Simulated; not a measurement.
```cif
data_structure
_symmetry_space_group_name_H-M 'P 1'
_symmetry_Int_Tables_number 1
_cell_length_a 3.9549
_cell_length_b 3.9547
_cell_length_c 9.0297
_cell_angle_alpha 89.994
_cell_angle_beta 90.000
_cell_angle_gamma 120.002
_cell_volume 122.30
loop_
_atom_site_label
_atom_site_type_symbol
_atom_site_fract_x
_atom_site_fract_y
_atom_site_fract_z
_atom_site_occupancy
Se1 Se 0.49997 0.99988 0.00001 1
Se2 Se 0.50009 0.49985 0.66669 1
Se3 Se 0.00012 0.49991 0.33333 1
Zn1 Zn 0.50002 0.99988 0.50001 1
Zn2 Zn 0.50014 0.49992 0.16668 1
Zn3 Zn 0.00010 0.49985 0.83333 1
```

Space group P6₄22.

The calculation used DFT PBE+D3(BJ), scalar-relativistic, plane waves, PAW.

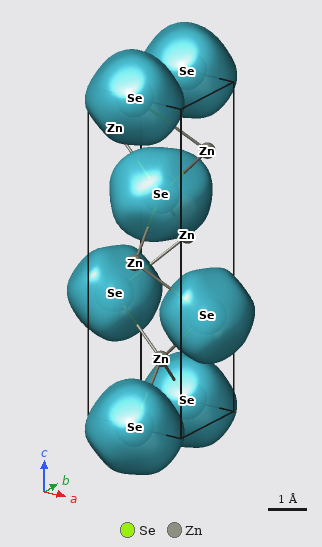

ZnSe. Isosurface of the ELF at 0.6 (cyan), seen slightly off an axis. Core shells and regions of very low density are left out. Sticks mark near contacts.

Core electrons are frozen (PAW), and the valence fields are smoothed inside the atomic spheres.

Question: Identify the bonds, lone pairs and shells in this picture.

Answer: The ELF exceeds this value in three regions wrapped around Se (the valence shell of each), counted in one cell of 6 atoms. Regions shared between cells count once.

Values along some short contacts:
Zn–Se (2.48 Å): the ELF is about 0.60 at the midpoint.

Question: Does the calculation give a band gap?

Answer: It is gapped, with a Kohn–Sham gap of 0.68 eV at the computed k-points, an upper bound to the gap of this method.

Timing: the PBE+D3(BJ) cell relaxation behind this (6 atoms in its input) took 24 s of wall time on 2 threads of Intel Xeon 6975P-C (Granite Rapids), with a peak memory of 0.76 GiB. Launch command: `dft run input.yaml --threads 2 --pin off --max-ram 5120MiB --backend cpu --events-out ev --progress --plain --runs-dir out`. The host was shared, and the program was a development build.
